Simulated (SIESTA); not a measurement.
System: MoS₂ (space group P-6m2).

Method: DFT in numerical atomic orbitals with pseudopotentials, no spin polarisation; energies at scaled volumes of the given cell, shape and fractions fixed, counted from the fit's minimum, third-order Birch-Murnaghan fit (SIESTA 5.4.2). All runs: no spin polarisation.

- occupations: Fermi–Dirac
- smearing width: 0.05 eV
- potentials: PseudoDojo 0.4 standard, converted to PSML, two zetas on semicore shells

Settings that differ: PBEsol: k mesh 10×10×2; LDA: k mesh 8×8×1.

Predict the pressure against volume, with one curve for each functional. The cases: PBEsol; LDA.

The fitted equilibrium volumes, smallest first, are LDA 27.169, PBEsol 50.665 Å³/atom. The fitted bulk moduli, smallest first, are PBEsol 54.2, LDA 104.7 GPa. For PBEsol, the pressure falls from 3.75 GPa at volume 47.69 Å³/atom to −2.84 GPa at 53.78 Å³/atom, and changes sign near 50.7 Å³/atom. For LDA, the pressure falls from 4.92 GPa at volume 26.03 Å³/atom to −6.84 GPa at 29.35 Å³/atom, and changes sign near 27.17 Å³/atom.

PBEsol:
| volume (Å³/atom) | pressure (GPa) |
| --- | --- |
| 47.69 | 3.75 |
| 48.71 | 2.34 |
| 49.72 | 1.07 |
| 50.73 | −0.07 |
| 51.75 | −1.09 |
| 52.76 | −2.01 |
| 53.78 | −2.84 |

LDA:
| volume (Å³/atom) | pressure (GPa) |
| --- | --- |
| 26.03 | 4.92 |
| 26.58 | 2.39 |
| 27.14 | 0.12 |
| 27.69 | −1.91 |
| 28.25 | −3.73 |
| 28.80 | −5.38 |
| 29.35 | −6.84 |

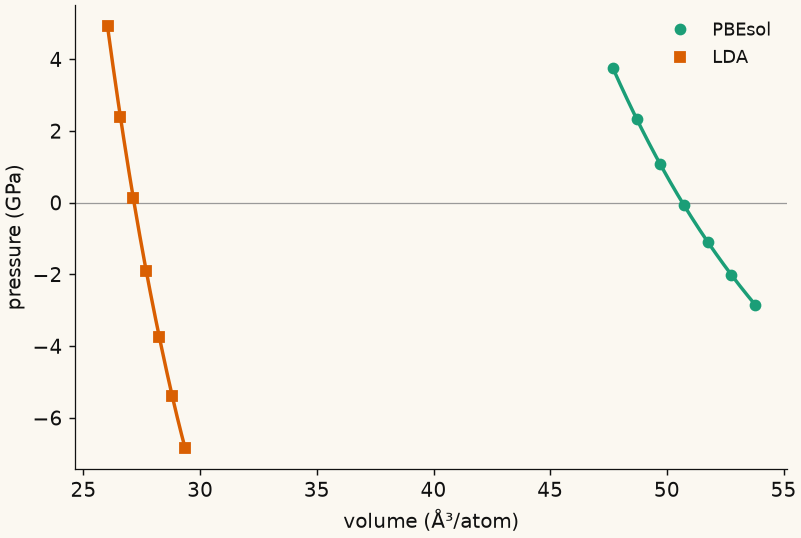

Keep in mind: mulliken charges mean little with such far-reaching orbitals; the atomic fractions, and in a volume scan the shape, are frozen while scaling, which makes layered, chain and framework solids too stiff.

Wall times: PBEsol equation of state (3 atoms), 4.9 min on one thread of Arm Neoverse V2; LDA equation of state (9 atoms), 17 min on one thread of Arm Neoverse V1. The times give a sense of scale, and aren't a controlled comparison. The hosts were shared with other jobs.
